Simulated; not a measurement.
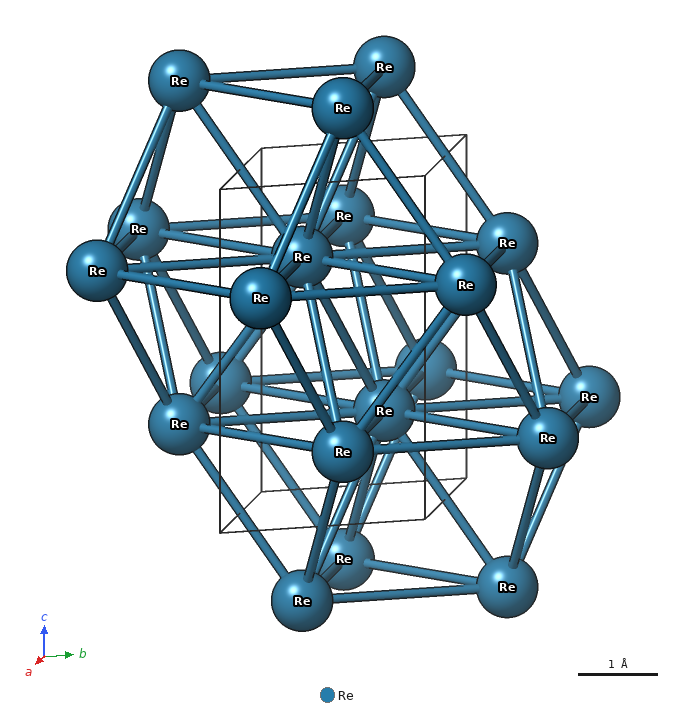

We look at a ball-and-stick model of the crystal slightly off an axis. The conventional unit cell is drawn as a box. Bonded neighbours in the next cells are drawn too.

The lattice constants are a = 2.77 Å, b = 2.77 Å, c = 4.48 Å, α = 90.00°, β = 90.00°, γ = 120.00°.

The composition is Re.

### Name the space group.

P6_3/mmc (No. 194), with Re on 2c.

### Give the prototype.

Hexagonal close-packed (Mg type).

### Describe the environment of the Re atoms.

Each Re has twelve Re in an anticuboctahedral arrangement at about 2.8 Å.

### Does the bonding give isolated units, chains, sheets or a framework?

The bonds build a three-dimensional framework.

The initial geometry was a structure listed in the Materials Project. Earlier steps of the study may have refined or changed the cell and positions. The program was used for an electronic-structure calculation on it.

Cost: the PBE single point behind this (2 atoms in its input) took 10 s (wall time) on one thread (processor not recorded). Command: `dft run input.yaml --threads 1 --pin off --max-ram 1331MiB --backend cpu --events-out ev --progress --plain --runs-dir out`. The program was a development build.
